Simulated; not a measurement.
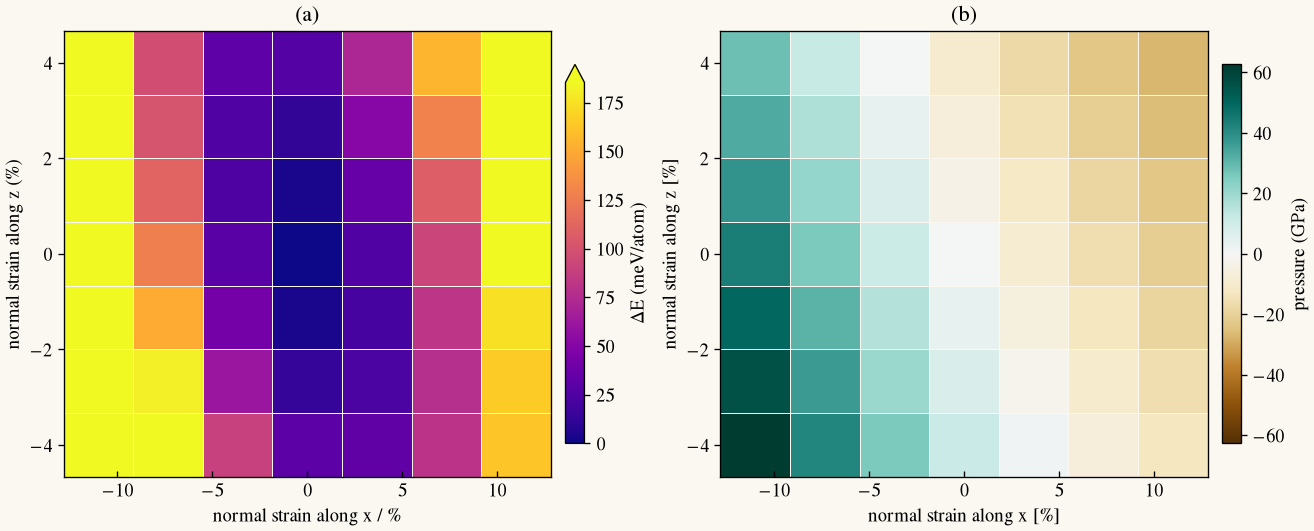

Nb₂N (P-3m1, No. 164; 3 atoms in the cell). 
- The energy is mapped over two homogeneous strains (x along [1 0 0], y along [1 2 0], z along [0 0 1] of the conventional cell).
- First axis: normal strain along x. Second axis: normal strain along z.
- Nothing is relaxed (fractional coordinates fixed).
- The grid has 7 × 7 points.
- Points are written as (first, second).
- All energies are given in meV/atom relative to the lowest grid point.
- Computed with an electronic-structure code, DFT PBEsol, scalar-relativistic, plane waves, PAW. Settings: cutoff 520 eV, k-mesh 15×15×8 in the order of the run's cell vectors, gaussian smearing 0.15 eV, no spin polarisation.

Panel (a) is the energy; panel (b) is the computed pressure, in GPa.

The picture shows one coloured cell a grid point, one colour for all values above the top of the scale.

**How does the pressure vary over the map, and what is it at the lowest grid point?**

It runs from −27 GPa at (11.0 %, 4.00 %) to 63 GPa at (−11.0 %, −4.00 %). At the lowest grid point, (0.0 %, 0.00 %), it is 0 GPa.

PAW datasets: the set soft_1.

Run time: the run behind this (3 atoms in its input) needed 12 min of wall time on 2 threads of Arm Neoverse V1. The command was `dft run input.yaml --threads 2 --pin off --max-ram 4096MiB --backend cpu --events-out ev --progress --plain --runs-dir out`. The host was shared with other jobs. The program was a development build.
